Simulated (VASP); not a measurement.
## Energy of Ge along an even scaling of the cell

System: Ge (4 atoms in the cell).
Method: Kohn-Sham DFT of a periodic cell, PBE, VASP PAW PBE potentials, recommended, no spin polarisation (VASP 6.6.1).

The 7 runs differ only in the geometry, by an even scaling of the cell at fixed fractional positions. The structure derives from a Materials Project entry.

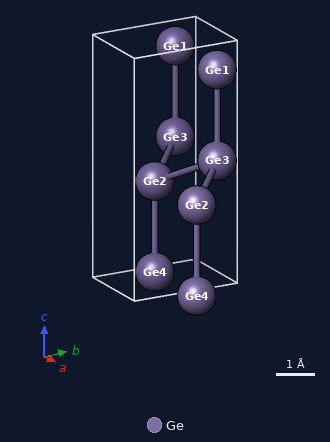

Figure 1. The structure of run 4 (ball-and-stick view of the cell of the calculation, repeated 2 × 1 × 1, seen slightly off an axis; atoms are numbered from 1 in the order of the input).

## INCAR of run 4
```
ALGO = Normal
EDIFF = 1E-7
ENCUT = 520
GGA = PE
ISIF = 2
ISMEAR = -1
LASPH = T
LCHARG = T
LELF = T
LREAL = F
LVHAR = T
LWAVE = F
NBANDS = 36
NELM = 80
PREC = Accurate
SIGMA = 0.05
```

## KPOINTS of run 4
```
k-points
0
Gamma
  8 8 4
```

## POSCAR of run 4
```
Ge
1.0
    3.9975858431      0.0000000000      0.0000000000
   -1.9987929216      3.4620108940      0.0000000000
    0.0000000000      0.0000000000      6.5993779500
Ge
4
Direct
    0.3333333333      0.6666666667      0.9370987500
    0.6666666667      0.3333333333      0.4370987500
    0.3333333333      0.6666666667      0.5629012500
    0.6666666667      0.3333333333      0.0629012500
```

Command:
```bash
cat potpaw_PBE.64/Ge_d/POTCAR > POTCAR
mpirun -np 1 vasp_std > vasp.out
```

Run 2 has the same physical settings and fractional positions; its lattice vectors (Å) are:
```
   3.943558    0.000000    0.000000
  -1.971779    3.415221    0.000000
   0.000000    0.000000    6.510186
```

## Results, with one run withheld

```tsv
run	volume per atom (Å³)	free energy per atom, from the lowest run given (meV)	pressure (GPa)	gap on the mesh (eV)
1	21.463	54.62	8.01	0.00
2	21.920	?	?	?
3	22.377	19.47	4.38	0.00
4	22.833	9.06	2.88	0.12
5	23.290	2.68	1.53	0.20
6	23.747	0.00	0.29	0.17
7	24.203	0.65	−0.82	0.12
```

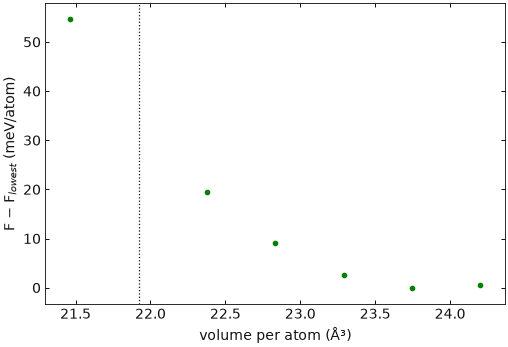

Figure 2. Free energy per atom of the runs given; the dotted line marks run 2.

What should run 2 give?

A cubic polynomial in V^(−2/3) (the Birch–Murnaghan form), fitted to the 6 runs given, misses them by at most 0.02 meV per atom. With x = V^(−2/3) − 0.12381 Å⁻², it reads F = 6.9709 + 4421.7 x + 6.9316e+05 x² + 1.5278e+06 x³ (meV per atom). At run 2 it gives 34.50 meV per atom, and the run itself gives 34.45. The slope of the fit gives a pressure −dF/dV of 6.13 GPa there, and the run prints 6.09 GPa. The fit has its minimum at 23.881 Å³ per atom, where V d²F/dV² gives 58.8 GPa. Cell shape and fractional positions are held, so this is the stiffness under even scaling; the relaxed bulk modulus wasn't computed. The gap on the mesh lies between 0.00 eV (run 1) and 0.20 eV (run 5); run 2 has 0.00 eV. These are gaps of this functional on this mesh, which can miss the band edges; they aren't the measured gap.

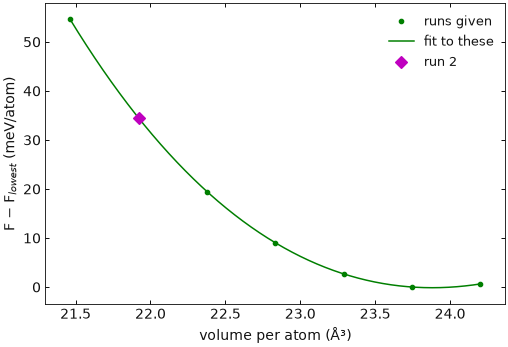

Figure 3. The fit and the withheld run.

## OSZICAR and lines of OUTCAR (run 2)
```
N       E                     dE             d eps       ncg     rms          rms(c)
DAV:   1     0.487172581684E+03    0.48717E+03   -0.28304E+04  2548   0.435E+03
DAV:   2     0.662584753998E+02   -0.42091E+03   -0.40991E+03  2160   0.793E+02
DAV:   3    -0.135890162960E+02   -0.79847E+02   -0.78659E+02  2288   0.205E+02
DAV:   4    -0.179702030071E+02   -0.43812E+01   -0.43611E+01  2520   0.562E+01
DAV:   5    -0.180585021243E+02   -0.88299E-01   -0.88257E-01  2408   0.871E+00    0.476E+00
DAV:   6    -0.179250500258E+02    0.13345E+00   -0.67659E-02  2368   0.192E+00    0.281E+00
DAV:   7    -0.178540780454E+02    0.70972E-01   -0.11578E-01  2372   0.227E+00    0.198E-01
DAV:   8    -0.178576178871E+02   -0.35398E-02   -0.12748E-02  2412   0.968E-01    0.857E-02
DAV:   9    -0.178583897281E+02   -0.77184E-03   -0.86082E-04  2352   0.131E-01    0.209E-02
DAV:  10    -0.178584181991E+02   -0.28471E-04   -0.50894E-05  2628   0.722E-02    0.827E-03
DAV:  11    -0.178584279841E+02   -0.97850E-05   -0.21522E-05  2360   0.232E-02    0.321E-03
DAV:  12    -0.178584287609E+02   -0.77684E-06   -0.12161E-06  2392   0.109E-02    0.929E-04
DAV:  13    -0.178584288963E+02   -0.13534E-06   -0.16387E-07  1752   0.212E-03    0.325E-04
DAV:  14    -0.178584288824E+02    0.13859E-07   -0.25021E-08  1456   0.173E-03
   1 F= -.17858429E+02 E0= -.17857902E+02  d E =-.105315E-02
[... from OUTCAR:]
  free energy    TOTEN  =       -17.85842888 eV
  energy without entropy =      -17.85737573  energy(sigma->0) =      -17.85790230
 E-fermi :   5.4908     XC(G=0): -10.0746     alpha+bet :-10.7571
  free  energy   TOTEN  =       -17.8584288824 eV
  energy  without entropy=      -17.8573757275  energy(sigma->0) =      -17.85790230
```

Wall time of the runs with 4 atoms in the input: PBE equation of state (6 runs), 74 to 96 s each; PBE single point, 1.7 min. They ran on one MPI rank of Intel Xeon Platinum 8488C (Sapphire Rapids). This isn't a like-for-like benchmark. The hosts were shared, so the times are rough.
